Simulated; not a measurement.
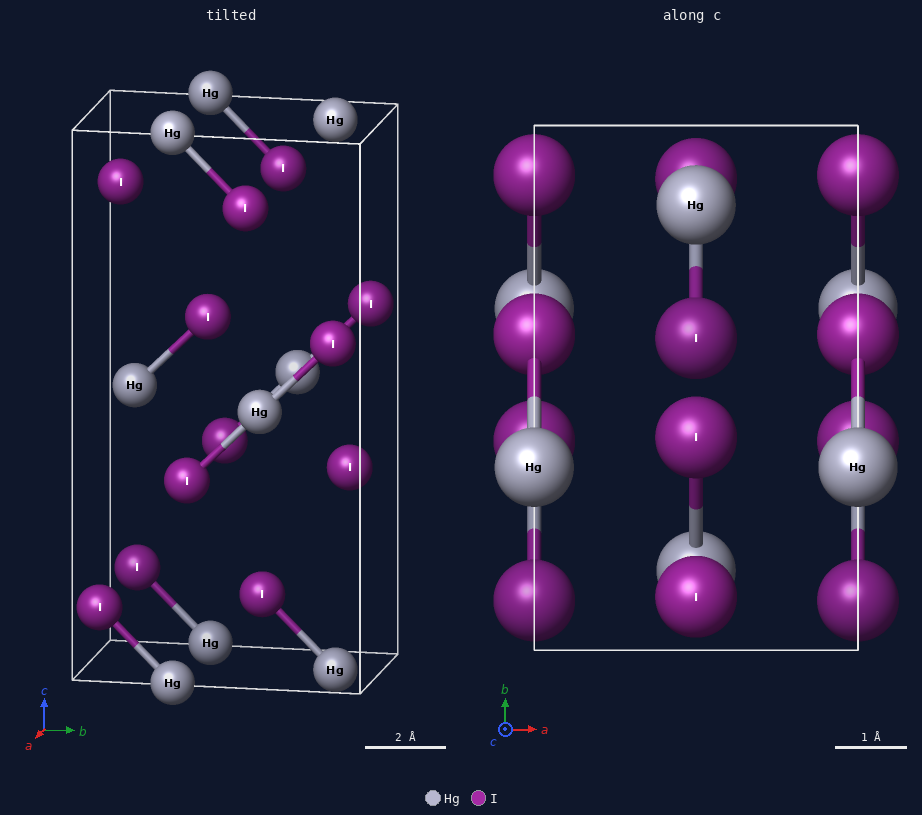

The crystal in a ball-and-stick representation, seen slightly off an axis and along the c axis. The conventional unit cell is drawn as a box.

HgI2, space group Cmc2_1 (No. 36), a = 4.594 Å, b = 7.444 Å, c = 14.279 Å, α = 90.00°, β = 90.00°, γ = 90.00°. It goes back to a structure based on an entry of the Crystallography Open Database. The cell was then strained or its atoms displaced on purpose. A calculation with the program used it as input.

This one geometry was computed with an electronic-structure code (DFT, plane waves, PAW) at three levels of theory: r2SCAN, PBE and HSE06.

### How does the band gap change with the level of theory?

PBE: a gap of 1.86 eV, indirect; r2SCAN: a gap of 2.14 eV, indirect; HSE06: a gap of 2.77 eV, indirect.

### Collect the results in a table.

| level | cutoff (eV) | k-mesh of the run's cell | gap (eV) | pressure (GPa) |
| --- | --- | --- | --- | --- |
| r2SCAN | 500 | 6×6×2 | 2.14 | 0.5 |
| PBE | 420 | 6×6×2 | 1.86 | 1.3 |
| HSE06 | 420 | 4×4×2 | 2.77 | 0.6 |

Gaps are taken on the k-mesh, the band path or extra points of each run.

Wall-clock times with 6 atoms in the input: PBE single point, 8.9 s; r2SCAN single point, 18 s; HSE06 single point, 2.9 min. They ran on 4 threads of Arm Neoverse V2. The times give a sense of scale, and aren't a controlled comparison. The hosts were shared with other jobs. The program was a development build.
